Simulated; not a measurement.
## Geometry relaxation of C₂₀H (part 3 of 3)

The same run, continued: C₂₀H (slab, 21 atoms in the cell); DFT PBE, scalar-relativistic, plane waves, PAW, PAW set soft_1, spin-polarised; cutoff 420 eV, 5×8×1 k-mesh, Gaussian smearing of 0.05 eV, collinear spins. The structure derives from an entry of the Crystallography Open Database. The input holds or restrains some coordinates.

Geometry of the input (Å; fractional positions):
```
5.0509  0.0000  0.0000
0.0000  3.5715  0.0000
0.0000  0.0000  20.3790
C  0.2500  0.0000  0.1963
C  0.7500  0.0000  0.1963
C  0.0000  0.2500  0.1963
C  0.5000  0.2500  0.1963
C  0.0000  0.5000  0.2582
C  0.5000  0.5000  0.2582
C  0.2500  0.7500  0.2582
C  0.7500  0.7500  0.2582
C  0.2500  0.0025  0.3199
C  0.7500  0.0025  0.3199
C  0.0000  0.2475  0.3199
C  0.5000  0.2475  0.3199
C  0.0000  0.5097  0.3836
C  0.5000  0.5097  0.3836
C  0.2500  0.7403  0.3836
C  0.7500  0.7403  0.3836
C  0.2500  0.0295  0.4357
C  0.7500  0.0295  0.4357
C  0.0000  0.2205  0.4357
C  0.5000  0.2205  0.4357
H  0.3750  0.5295  0.4651
```

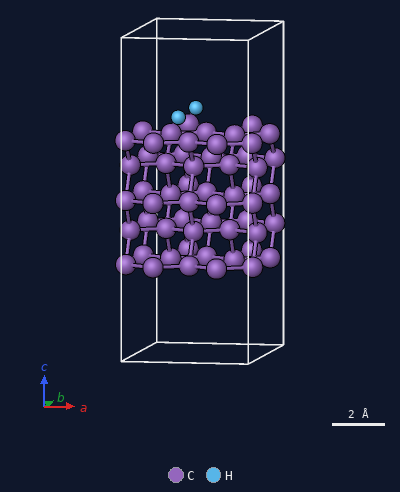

**Figure 1.** The geometry at step 3 of the log (ball-and-stick view of the 1 × 2 repeat of the cell, with the vacuum cut short, seen slightly off an axis).

Output, continued:
```
--- Forces (eV/Å), atoms counted from 1 ---
  atom   1  C      0.02887995     4.07984284     1.01146085
  atom   2  C     -0.03555249     4.00299736     1.02405362
  atom   3  C      0.03060015    -3.99936963     0.99212785
  atom   4  C     -0.02295259    -4.08263993     0.97316265
  atom   5  C     -0.00715405     0.89858948    -1.03256092
  atom   6  C      0.00756861     0.85367579    -1.09803281
  atom   7  C     -0.00321404    -0.91395665    -1.06322809
  atom   8  C     -0.00054063    -0.93402608    -1.04365311
  atom   9  C      0.07082068    -0.20785810    -0.05962238
  atom  10  C     -0.06842802    -0.07297462    -0.06980671
  atom  11  C     -0.02100593     0.08524841     0.07076426
  atom  12  C      0.02168014     0.50813437    -0.08034765
  atom  13  C      0.06212242     0.08347577    -0.28408967
  atom  14  C      0.02012755    -0.95469674    -2.76920431
  atom  15  C     -0.10423177     0.55504698    -0.91166265
  atom  16  C     -0.14898132     0.23967314    -0.02468194
  atom  17  C     -0.57031435    -2.40460778     0.08228044
  atom  18  C      1.08801649    -0.00812816     0.66059678
  atom  19  C     -0.28936820    -0.41465463     0.66132069
  atom  20  C     -1.81585995     3.75186105     2.98522906
  atom  21  H      1.75778716    -1.06561662    -0.02410321
  max |Σ_I F_I| component: 1.63e-5 eV/Å
--- Band table (eV; the first three rows and the last of 42) ---
  k-point 0 ↑: bands = ["-21.0602", "-19.2254", "-16.6744", "-16.6412", "-16.1975", "-14.9502", "-14.8757", "-13.4337", "-12.6516", "-12.3511", "-12.0917", "-11.9610", "-10.6540", "-9.6252", "-9.5725", "-8.7586", "-8.6664", "-8.5172", "-7.6551", "-7.6072", "-7.5734", "-7.3620", "-6.7410", "-6.7353", "-6.5274", "-5.7922", "-5.7039", "-5.6854", "-5.0873", "-4.9608", "-4.6531", "-4.6087", "-3.5616", "-3.1248", "-2.0067", "-1.7223", "-0.9457", "-0.5654", "-0.4080", "-0.2616", "0.3114", "1.1285", "1.9281", "3.3446", "4.2514", "5.0388", "5.2398", "5.6327", "5.6433", "6.0208", "6.4079", "6.5058", "6.5401", "6.6144", "6.7980", "7.0402", "7.7301", "7.8231", "8.3246", "8.3684", "8.4511", "8.6478"]
  k-point 1 ↑: bands = ["-20.9183", "-19.0889", "-16.5516", "-16.5181", "-16.0946", "-14.8374", "-14.7614", "-14.4373", "-13.6430", "-12.0294", "-11.8941", "-11.1263", "-10.5849", "-10.1772", "-10.1609", "-9.5353", "-9.4079", "-8.8708", "-7.5735", "-7.1016", "-7.0254", "-6.5626", "-6.4156", "-6.3926", "-6.3581", "-6.0148", "-5.8931", "-5.8711", "-4.9548", "-4.7384", "-4.4843", "-4.3208", "-3.6755", "-3.1310", "-1.9285", "-1.7443", "-0.7840", "-0.7290", "-0.4974", "-0.2116", "0.1908", "1.2128", "1.8385", "2.7529", "4.4435", "5.1719", "5.4583", "5.8278", "6.0287", "6.3170", "6.4892", "6.5239", "6.6302", "6.9149", "6.9649", "7.3029", "7.6875", "8.0064", "8.5133", "8.5676", "8.9946", "9.0435"]
  k-point 2 ↑: bands = ["-20.4946", "-18.6829", "-16.2043", "-16.1676", "-16.0870", "-15.8046", "-14.6723", "-14.5061", "-14.4315", "-11.8743", "-11.7928", "-11.4358", "-11.3937", "-11.1331", "-10.3984", "-10.3503", "-10.2532", "-8.7753", "-7.1061", "-6.9422", "-6.8694", "-6.5229", "-6.4824", "-6.0851", "-5.9990", "-5.6652", "-5.2264", "-5.1581", "-4.6563", "-4.5186", "-4.3687", "-3.8955", "-3.2233", "-3.0831", "-2.4235", "-1.7504", "-1.4094", "-0.6852", "-0.3320", "0.0118", "0.3145", "1.3711", "1.4239", "1.8956", "4.6521", "5.4640", "6.0041", "6.3289", "6.5161", "6.8428", "6.9142", "7.1893", "7.3665", "7.4024", "7.5175", "7.9597", "8.0347", "8.5072", "8.8847", "8.9350", "9.1620", "9.2466"]
  k-point 20 ↓: bands = ["-20.1887", "-19.2931", "-18.3720", "-17.4947", "-15.4111", "-14.5668", "-13.8848", "-13.6003", "-13.0304", "-12.4238", "-11.7555", "-11.0501", "-10.9568", "-10.5707", "-9.0286", "-8.6401", "-8.5756", "-8.3576", "-8.1727", "-7.7578", "-7.0761", "-6.8011", "-6.7030", "-6.2152", "-6.1866", "-5.9100", "-5.6617", "-5.4599", "-5.3220", "-5.0925", "-4.5461", "-4.4192", "-4.0659", "-3.7434", "-3.6117", "-3.1922", "-2.4064", "-1.2030", "-0.9623", "-0.7984", "1.4716", "1.7887", "2.4297", "2.8587", "4.4289", "5.5741", "5.7842", "6.2074", "6.5005", "6.7417", "6.9976", "7.3811", "7.5085", "7.8467", "8.0925", "8.2670", "8.3868", "8.6155", "8.8024", "8.9620", "9.2274", "9.3910"]
--- Relaxed structure (4 steps of the walk, 4 accepted, 0 SCFs on fresh bases) ---
  F+E_penalty+E_count = -5018.40915403 eV   max|allowed force component| = 2.410e-2 eV/Å
  atoms:
    - { symbol: C, position: [0.24999999999999997, 0.0, 0.1962800878] }
    - { symbol: C, position: [0.75, 0.0, 0.1962800878] }
    - { symbol: C, position: [0.0, 0.25, 0.1962800878] }
    - { symbol: C, position: [0.49999999999999994, 0.25, 0.1962800878] }
    - { symbol: C, position: [0.0, 0.5, 0.2582424294] }
    - { symbol: C, position: [0.49999999999999994, 0.5, 0.2582424294] }
    - { symbol: C, position: [0.24999999999999997, 0.75, 0.2582424294] }
    - { symbol: C, position: [0.75, 0.75, 0.2582424294] }
    - { symbol: C, position: [0.24999999999999997, 0.0024640218, 0.3199149169] }
    - { symbol: C, position: [0.75, 0.0024640218, 0.3199149169] }
    - { symbol: C, position: [0.0, 0.24753597820000003, 0.3199149169] }
    - { symbol: C, position: [0.49999999999999994, 0.24753597820000003, 0.3199149169] }
    - { symbol: C, position: [0.0, 0.5097084369, 0.3835991966] }
    - { symbol: C, position: [0.49999999999999994, 0.5097084369, 0.3835991966] }
    - { symbol: C, position: [0.24999999999999997, 0.7402915631, 0.3835991966] }
    - { symbol: C, position: [0.75, 0.7402915631, 0.3835991966] }
    - { symbol: C, position: [0.24999999999999997, 0.0294931925, 0.4356947474] }
    - { symbol: C, position: [0.75, 0.0294931925, 0.4356947474] }
    - { symbol: C, position: [0.0, 0.2205068075, 0.4356947474] }
    - { symbol: C, position: [0.49999999999999994, 0.2205068075, 0.4356947474] }
    - { symbol: H, position: [0.375, 0.5294931925, 0.47691992197939503] }
--- Löwdin populations: 21 sites ---
  site symbol       q [e]    m [muB]
     0      C      3.9848    -0.6822
     1      C      3.9851    -0.6726
     2      C      3.9830     0.6817
     3      C      3.9845     0.6923
     4      C      3.9598    -0.0706
     5      C      3.9616    -0.0683
     6      C      3.9624     0.0687
     7      C      3.9612     0.0693
     8      C      3.9865    -0.0252
     9      C      3.9873    -0.0185
    10      C      3.9923     0.0221
    11      C      3.9936     0.0273
    12      C      3.9574     0.0118
    13      C      3.9509     0.0079
    14      C      3.9685    -0.0048
    15      C      3.9606    -0.0121
    16      C      4.0137     0.0575
    17      C      3.9844     0.1731
    18      C      3.9961    -0.1353
    19      C      4.0363    -0.0169
    20      H      0.8867     0.0037
  spilling = 0.006214 (of n_electrons = 81.000000)
```

File populations.tsv:
```
# site	symbol	l	j	q_up	q_dn
# orbitals = lowdin
# n_electrons = 81.000000
# spilling = 0.006214
0	C	0_2S	-	0.481246	0.571859
0	C	1_2P	-	1.170067	1.761659
1	C	0_2S	-	0.482350	0.571631
1	C	1_2P	-	1.173928	1.757227
2	C	0_2S	-	0.572222	0.480960
2	C	1_2P	-	1.760122	1.169652
3	C	0_2S	-	0.572357	0.479642
3	C	1_2P	-	1.766012	1.166471
4	C	0_2S	-	0.468112	0.481497
4	C	1_2P	-	1.476525	1.533703
5	C	0_2S	-	0.468918	0.481287
5	C	1_2P	-	1.477745	1.533657
6	C	0_2S	-	0.481497	0.468982
6	C	1_2P	-	1.534057	1.477863
7	C	0_2S	-	0.481561	0.468217
7	C	1_2P	-	1.533696	1.477725
8	C	0_2S	-	0.478567	0.482305
8	C	1_2P	-	1.502052	1.523527
9	C	0_2S	-	0.480233	0.482969
9	C	1_2P	-	1.504185	1.519909
10	C	0_2S	-	0.483585	0.479782
10	C	1_2P	-	1.523609	1.505326
11	C	0_2S	-	0.481486	0.477565
11	C	1_2P	-	1.528933	1.505575
12	C	0_2S	-	0.466180	0.464113
12	C	1_2P	-	1.518453	1.508687
13	C	0_2S	-	0.468387	0.466426
13	C	1_2P	-	1.511046	1.505081
14	C	0_2S	-	0.464764	0.466017
14	C	1_2P	-	1.517092	1.520599
15	C	0_2S	-	0.463143	0.465208
15	C	1_2P	-	1.511063	1.521141
16	C	0_2S	-	0.476065	0.470032
16	C	1_2P	-	1.559548	1.508102
17	C	0_2S	-	0.480350	0.466097
17	C	1_2P	-	1.598394	1.439576
18	C	0_2S	-	0.467843	0.478610
18	C	1_2P	-	1.462555	1.587052
19	C	0_2S	-	0.462863	0.465727
19	C	1_2P	-	1.546828	1.560860
20	H	0_1S	-	0.445196	0.441521
```

Trajectory as extended XYZ (Å, eV, eV/Å), 4 frames, from step=1 to step=4:
```
21
Lattice="5.0509 0.0000 0.0000 0.0000 3.5715 0.0000 0.0000 0.0000 20.3790" Properties=species:S:1:pos:R:3:forces:R:3 step=1 energy=-5018.23375
C     1.2627    0.0000    4.0000    0.0373   4.0903   1.0205
C     3.7882    0.0000    4.0000   -0.0496   4.0050   1.0304
C     0.0000    0.8929    4.0000    0.0378  -4.0029   0.9929
C     2.5255    0.8929    4.0000   -0.0237  -4.0986   0.9695
C     0.0000    1.7858    5.2627   -0.0105   0.8980  -1.0327
C     2.5255    1.7858    5.2627    0.0071   0.8454  -1.1215
C     1.2627    2.6787    5.2627   -0.0034  -0.9131  -1.0829
C     3.7882    2.6787    5.2627    0.0012  -0.9394  -1.0622
C     1.2627    0.0088    6.5196    0.0784  -0.1959  -0.0894
C     3.7882    0.0088    6.5196   -0.1006  -0.0510  -0.0577
C     0.0000    0.8841    6.5196   -0.0129   0.0703   0.0856
C     2.5255    0.8841    6.5196    0.0302   0.5465  -0.1917
C     0.0000    1.8204    7.8174    0.0475   0.0516  -0.2897
C     2.5255    1.8204    7.8174    0.1549  -1.0484  -3.6131
C     1.2627    2.6440    7.8174   -0.2098   0.6485  -1.2018
C     3.7882    2.6440    7.8174   -0.1774   0.2987  -0.0029
C     1.2627    0.1053    8.8790   -0.6361  -2.4672  -0.0033
C     3.7882    0.1053    8.8790    1.1764   0.0936   0.7514
C     0.0000    0.7876    8.8790   -0.2637  -0.4840   0.6661
C     2.5255    0.7876    8.8790   -2.1076   3.8111   2.6845
H     1.8941    1.8911    9.4790    2.0245  -1.1582   1.5484
21
Lattice="5.0509 0.0000 0.0000 0.0000 3.5715 0.0000 0.0000 0.0000 20.3790" Properties=species:S:1:pos:R:3:forces:R:3 step=2 energy=-5018.39803
C     1.2627    0.0000    4.0000    0.0306   4.0830   1.0134
C     3.7882    0.0000    4.0000   -0.0387   4.0038   1.0256
C     0.0000    0.8929    4.0000    0.0325  -4.0003   0.9924
C     2.5255    0.8929    4.0000   -0.0233  -4.0870   0.9713
C     0.0000    1.7858    5.2627   -0.0078   0.8988  -1.0327
C     2.5255    1.7858    5.2627    0.0075   0.8518  -1.1056
C     1.2627    2.6787    5.2627   -0.0038  -0.9142  -1.0678
C     3.7882    2.6787    5.2627    0.0002  -0.9363  -1.0477
C     1.2627    0.0088    6.5196    0.0723  -0.2064  -0.0665
C     3.7882    0.0088    6.5196   -0.0757  -0.0665  -0.0682
C     0.0000    0.8841    6.5196   -0.0194   0.0802   0.0744
C     2.5255    0.8841    6.5196    0.0249   0.5228  -0.1062
C     0.0000    1.8204    7.8174    0.0602   0.0792  -0.2864
C     2.5255    1.8204    7.8174    0.0472  -0.9836  -2.9923
C     1.2627    2.6440    7.8174   -0.1240   0.5713  -0.9845
C     3.7882    2.6440    7.8174   -0.1582   0.2521  -0.0178
C     1.2627    0.1053    8.8790   -0.5871  -2.4455   0.0524
C     3.7882    0.1053    8.8790    1.1171   0.0137   0.6847
C     0.0000    0.7876    8.8790   -0.2845  -0.4315   0.6638
C     2.5255    0.7876    8.8790   -1.9188   3.8279   2.9299
H     1.8941    1.8911    9.6531    1.8485  -1.1136   0.3676
21
Lattice="5.0509 0.0000 0.0000 0.0000 3.5715 0.0000 0.0000 0.0000 20.3790" Properties=species:S:1:pos:R:3:forces:R:3 step=3 energy=-5018.40915
C     1.2627    0.0000    4.0000    0.0288   4.0798   1.0114
C     3.7882    0.0000    4.0000   -0.0354   4.0030   1.0240
C     0.0000    0.8929    4.0000    0.0306  -3.9994   0.9922
C     2.5255    0.8929    4.0000   -0.0229  -4.0827   0.9731
C     0.0000    1.7858    5.2627   -0.0072   0.8986  -1.0326
C     2.5255    1.7858    5.2627    0.0076   0.8540  -1.0983
C     1.2627    2.6787    5.2627   -0.0034  -0.9139  -1.0632
C     3.7882    2.6787    5.2627   -0.0004  -0.9340  -1.0437
C     1.2627    0.0088    6.5196    0.0704  -0.2080  -0.0596
C     3.7882    0.0088    6.5196   -0.0680  -0.0731  -0.0698
C     0.0000    0.8841    6.5196   -0.0210   0.0851   0.0708
C     2.5255    0.8841    6.5196    0.0217   0.5081  -0.0802
C     0.0000    1.8204    7.8174    0.0621   0.0835  -0.2840
C     2.5255    1.8204    7.8174    0.0202  -0.9544  -2.7692
C     1.2627    2.6440    7.8174   -0.1043   0.5549  -0.9117
C     3.7882    2.6440    7.8174   -0.1490   0.2396  -0.0246
C     1.2627    0.1053    8.8790   -0.5707  -2.4047   0.0823
C     3.7882    0.1053    8.8790    1.0883  -0.0082   0.6606
C     0.0000    0.7876    8.8790   -0.2894  -0.4146   0.6614
C     2.5255    0.7876    8.8790   -1.8156   3.7518   2.9850
H     1.8941    1.8911    9.7192    1.7577  -1.0654  -0.0239
21
Lattice="5.0509 0.0000 0.0000 0.0000 3.5715 0.0000 0.0000 0.0000 20.3790" Properties=species:S:1:pos:R:3:forces:R:3 step=4 energy=-5018.40915
C     1.2627    0.0000    4.0000    0.0289   4.0798   1.0115
C     3.7882    0.0000    4.0000   -0.0356   4.0030   1.0241
C     0.0000    0.8929    4.0000    0.0306  -3.9994   0.9921
C     2.5255    0.8929    4.0000   -0.0230  -4.0826   0.9732
C     0.0000    1.7858    5.2627   -0.0072   0.8986  -1.0326
C     2.5255    1.7858    5.2627    0.0076   0.8537  -1.0980
C     1.2627    2.6787    5.2627   -0.0032  -0.9140  -1.0632
C     3.7882    2.6787    5.2627   -0.0005  -0.9340  -1.0437
C     1.2627    0.0088    6.5196    0.0708  -0.2079  -0.0596
C     3.7882    0.0088    6.5196   -0.0684  -0.0730  -0.0698
C     0.0000    0.8841    6.5196   -0.0210   0.0852   0.0708
C     2.5255    0.8841    6.5196    0.0217   0.5081  -0.0803
C     0.0000    1.8204    7.8174    0.0621   0.0835  -0.2841
C     2.5255    1.8204    7.8174    0.0201  -0.9547  -2.7692
C     1.2627    2.6440    7.8174   -0.1042   0.5550  -0.9117
C     3.7882    2.6440    7.8174   -0.1490   0.2397  -0.0247
C     1.2627    0.1053    8.8790   -0.5703  -2.4046   0.0823
C     3.7882    0.1053    8.8790    1.0880  -0.0081   0.6606
C     0.0000    0.7876    8.8790   -0.2894  -0.4147   0.6613
C     2.5255    0.7876    8.8790   -1.8159   3.7519   2.9852
H     1.8941    1.8911    9.7192    1.7578  -1.0656  -0.0241
```

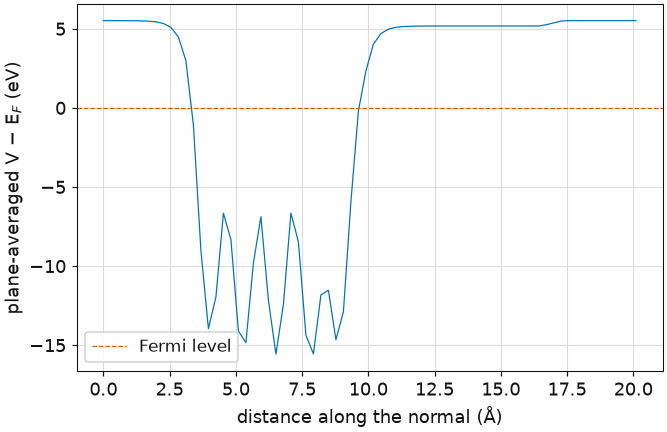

**Figure 2.** Plane average of the electrostatic potential energy of an electron across the cell, from the Fermi level. The vacuum level lies 5.17 eV above the Fermi level on the upper side and 5.51 eV on the lower.

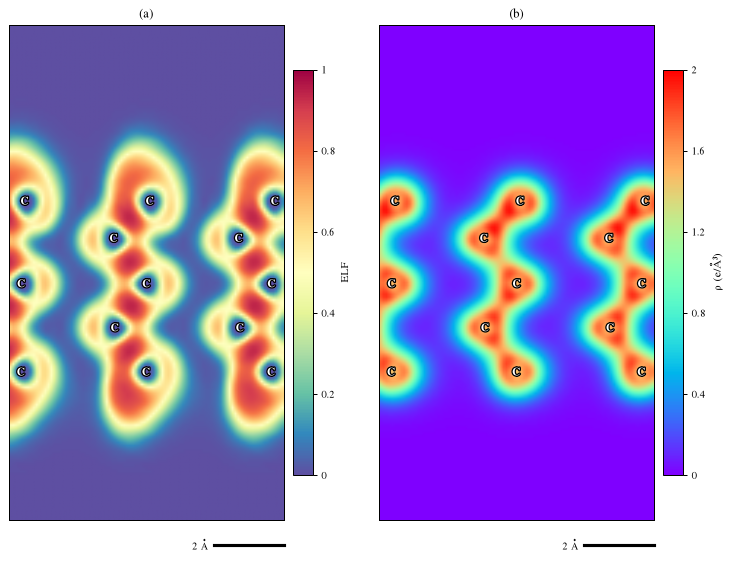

**Figure 3.** (a) ELF; (b) valence electron density on the (100) plane of the calculation cell, a cut from vacuum to vacuum. Atoms in the plane: C. The density dies away to nearly zero in the vacuum. The fields are those of the smooth PAW valence density.

Key numbers:

| quantity | value |
| --- | --- |
| outcome | converged under the restraints of the input |
| electrons treated | 81 |
| free energy | −5018.4092 eV |
| work function, top face | 5.17 eV |
| work function, bottom face | 5.51 eV |
| Fermi energy | 0.622 eV |
| gap on the k-point mesh | none (metallic) |
| net moment of the cell | 0.11 μB |
| integrated absolute moment | 2.99 μB |
| final volume | 367.63 Å³ |
| work function (upper face) | 5.17 eV |
| largest force (length of the vector) at the end, held atoms and coordinates included | 5.127 eV/Å |
| wall time | 5.2 min (CPU time 10 min) |
| peak memory | 1.1 GiB |

Remarks:

The program warns: the exchange-correlation potential is rough where the density is thin.

Hardware used: 2 threads of Arm Neoverse N1. The host was shared, and the program was a development build.
